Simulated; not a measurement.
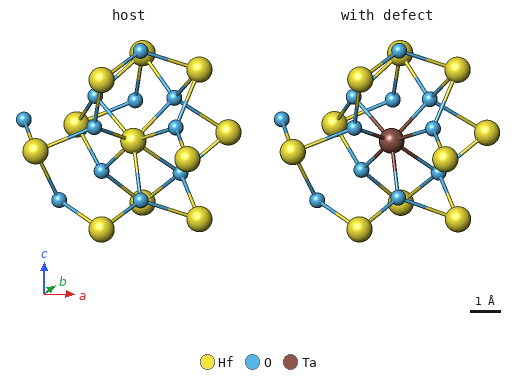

Left: perfect HfO2. Right: the same region with one point defect, after relaxing the atoms in a supercell of 48 sites. The picture is a ball-and-stick view of the atoms within 3.8 Å of one point, seen slightly off an axis.

Method: DFT PBE, scalar-relativistic, plane waves, PAW. Settings: plane-wave cutoff 420 eV; k-point mesh 2 × 2 × 2; occupations gaussian; smearing width 0.01 eV; mesh shifted by (0.5, 0.5, 0.5); no spin polarisation. The cell is small and the k-mesh coarse, so the numbers are rough. A uniform background neutralises the charged cell. The axes drawn are those of the host's conventional cell.

**Which defect is it?**

A hafnium atom is replaced by tantalum.

The charge state of the cell is +1.

**What does the relaxation do around it?**

In the host the Hf atom has 7 O at 2.04 to 2.28 Å; the Ta atom ends with 7 O at 1.93 to 2.25 Å. Of the host's atoms, an oxygen atom moves furthest from its site, by 0.12 Å.

Wall-clock times with 48 atoms in the input, where recorded: PBE single point, 50 s on 4 threads of Arm Neoverse V2; PBE relaxation, 2.6 min on 4 threads of Intel Xeon 6975P-C (Granite Rapids). The times give a sense of scale, and aren't a controlled comparison. The machines were shared with other jobs. The program was a development build.
